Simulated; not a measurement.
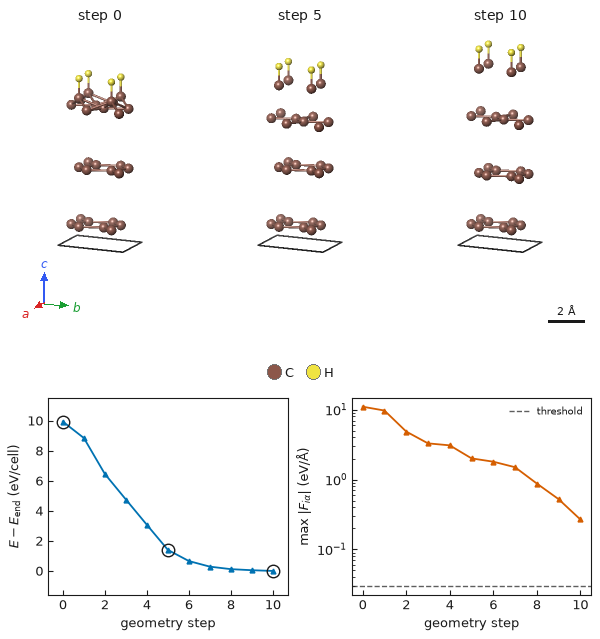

Frames of a constrained relaxation of a slab of composition HC7 (cut from the C2/m phase), marked on the history of the run. A ball-and-stick model of the 2 × 2 repeat of the cell, outlined in the plane, without the vacuum, seen slightly off an axis.

Case: CH put at a hollow C-C site. The slab is the (0 0 1) face of C with CH on it. 2 atoms are held fixed.

The calculation used DFT PBE+D3(BJ), scalar-relativistic, plane waves, PAW.

The input:
```yaml
crystal:
  lattice:
    - [2.4649373942, 0.0, 0.0]
    - [1.2324826688, 2.1346903355, 0.0]
    - [0.0, 0.0, 26.848660793]
  atoms:
    - { symbol: C, position: [0.1656238015, 0.1656238015, 0.3165893474] }
    - { symbol: C, position: [0.4989565371, 0.4989565371, 0.3166180141] }
    - { symbol: C, position: [0.4979139708, 0.4979139708, 0.442254668] }
    - { symbol: C, position: [0.8312467065, 0.8312467065, 0.4422833347] }
    - { symbol: C, position: [0.8302041402, 0.8302041402, 0.5679199886] }
    - { symbol: C, position: [0.1635368758, 0.1635368758, 0.5679486553] }
    - { symbol: C, position: [0.496870508, 0.496870508, 0.5880613903], spin: 1.0 }
    - { symbol: H, position: [0.496870508, 0.496870508, 0.6290317764] }
basis:
  ecutwfc: 420
kpoints:
  mp_grid: { grid: [12, 12, 1] }
hamiltonian:
  xc: pbe
  dispersion: d3bj
scf:
  occupations: { method: gaussian, width: 0.05 }
output:
  forces: true
  eigenvalues: true
  populations: true
  write_density: true
  write_potential: true
  elf: true
  volumetric_format: npy
magnetization:
  spin_polarized: true
relax:
  adjacent_minimum: "off"
  f_tol: 0.03
  max_steps: 70
  constraints: [{ sites: [0, 1] }]
efield:
  axis: 3
  dipole_correction: true
  ramp_width: 0.04
```

Run as
```bash
dft run input.yaml --threads 1 --pin off --max-ram 2560MiB --backend cpu --events-out ev --progress --plain --runs-dir out
```

What happens along the run?

Answer. The run was cut off at its time limit before it had confirmed the relaxation, so the last structure need not be the relaxed one. The largest moves, 1.67 Å, are those of C7 and H8. H8 goes along the normal (+c). By element the largest moves are H 1.67 Å, C 1.66 Å. The lattice vectors keep their values. Some distances before and after: C5–C7 1.522 → 3.176 Å, C6–C7 1.522 → 3.175 Å, C7–H8 1.100 → 1.113 Å. Bonds break: C5–C7 (1.52 → 3.18 Å), C6–C7 (1.52 → 3.17 Å), C6–C7 (1.52 → 3.18 Å). The energy falls by 9.938 eV per cell of the calculation in 10 geometry steps. The largest force component goes from 11 to 0.27 eV/Å. The program noted that the starting moments weren't kept. The run took 10 min on 1 thread of Intel(R) Xeon(R) Platinum 8259CL CPU @ 2.50GHz (Skylake/Cascade Lake), on a shared host, peak memory 0.6 GiB. From step 0 to 5: C atoms move most (0.76 Å), energy −8.538 eV per cell of the calculation. From step 5 to 10: H8 moves most (0.99 Å), energy −1.401 eV per cell of the calculation.

```csv
step,"E − E(0), meV/atom","largest force component, eV/Å"
0,0.00,11.0360
1,-136.32,9.7240
2,-435.60,4.8673
3,-647.85,3.2950
4,-858.67,3.0863
5,-1067.20,2.0089
6,-1160.04,1.8003
7,-1206.64,1.5008
8,-1227.42,0.8762
9,-1236.24,0.5234
10,-1242.31,0.2679
```

Limits of the set-up: the periodic images lie only 2.5 Å apart, so the values are limited by the cell's size.
